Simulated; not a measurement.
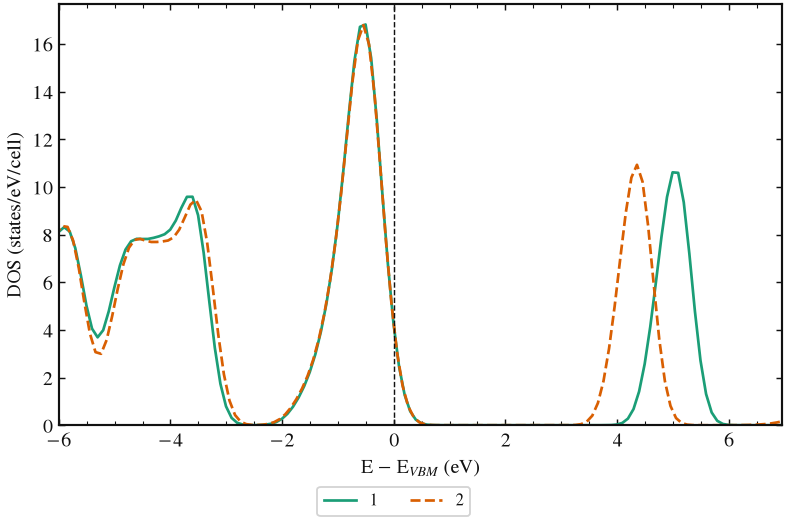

Total densities of states of MgO₂, space group Pa-3 (No. 205), 12 atoms in the cell (cubic a = 4.829 Å), by two methods on the same cell. The DOS curves are built from the levels of the k mesh with Gaussians 0.55 eV wide, which also blur the band edges; ripples of that width can come from the mesh. Each is counted from its own valence-band top.

Which curve is which? The methods: PBE, r2SCAN.

Answer. 1 is r2SCAN; 2 is PBE. r2SCAN gives a gap of 4.63 eV and PBE gives a gap of 3.96 eV.

Settings. r2SCAN: built-in PAW, no spin polarisation, no spin-orbit coupling, 6×6×6 k mesh, 500 eV cutoff, Fermi-Dirac smearing of 0.05 eV. PBE: JTH PAW, no spin polarisation, no spin-orbit coupling, 6×6×6 k mesh, 1380 eV cutoff, Fermi-Dirac smearing of 0.05 eV.

Gaps are the smallest over all k points computed. The cell is at 0 GPa in r2SCAN and 6 GPa in PBE. LDA, GGA and most meta-GGA functionals understate gaps. The cell is a database's computed one. r2SCAN: the PAW data sets were made with another functional.

Wall times with 12 atoms in the input: r2SCAN band structure, 20 s on 4 threads of Arm Neoverse V1; PBE band structure, 28 s on 2 threads of Intel Xeon 6975P-C (Granite Rapids). Each time covers all that its run computed. The hosts were shared with other jobs. The program was a development build.
